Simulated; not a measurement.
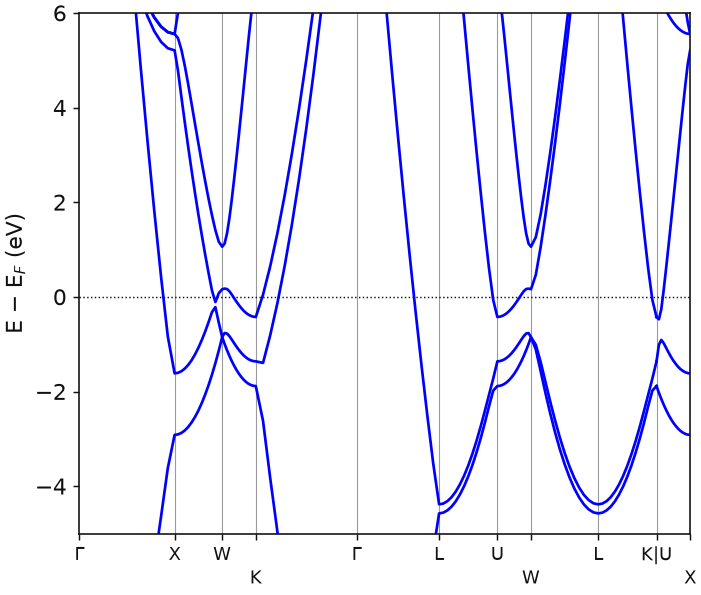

Band structure. Energies are counted from the Fermi level.

Question: Which system does the plot belong to?
A. CsCl-type TiPt, space group Pm-3m, 2 atoms in the cell (cubic a = 3.192 Å); PBE
B. TiO2, space group P2_1/c (No. 14), 12 atoms in the cell (a = 4.81 Å, b = 4.87 Å, c = 5.04 Å, α = 90.00°, β = 99.86°, γ = 90.00°); r2SCAN
C. fcc Al, space group Fm-3m (No. 225), 1 atom in the primitive cell (cubic a = 4.050 Å); PBE

Answer: C. A metal: bands cross the Fermi level along this path. A face-centred cubic lattice: the path Γ–X–W–K–Γ–L–U–W–L–K|U–X runs through the special points of its Brillouin zone.

Method: PBE, built-in PAW, no spin polarisation, no spin-orbit coupling, 11×11×11 k mesh, 420 eV cutoff, Fermi-Dirac smearing of 0.05 eV.

The k mesh is thin for a metal, so its Fermi level is uncertain. Bands are joined in order of energy, so crossings between the computed points show as kinks or gaps.

Time and hardware: 3 timed runs behind this took 0.72 to 60 s of wall time each, on 2 to 4 threads of Arm Neoverse V1. Among them: PBE band structure, 0.72 s on 2 threads; r2SCAN band structure (12 atoms), 60 s on 4 threads. This isn't a like-for-like benchmark. The hosts were shared with other jobs. The program was a development build.
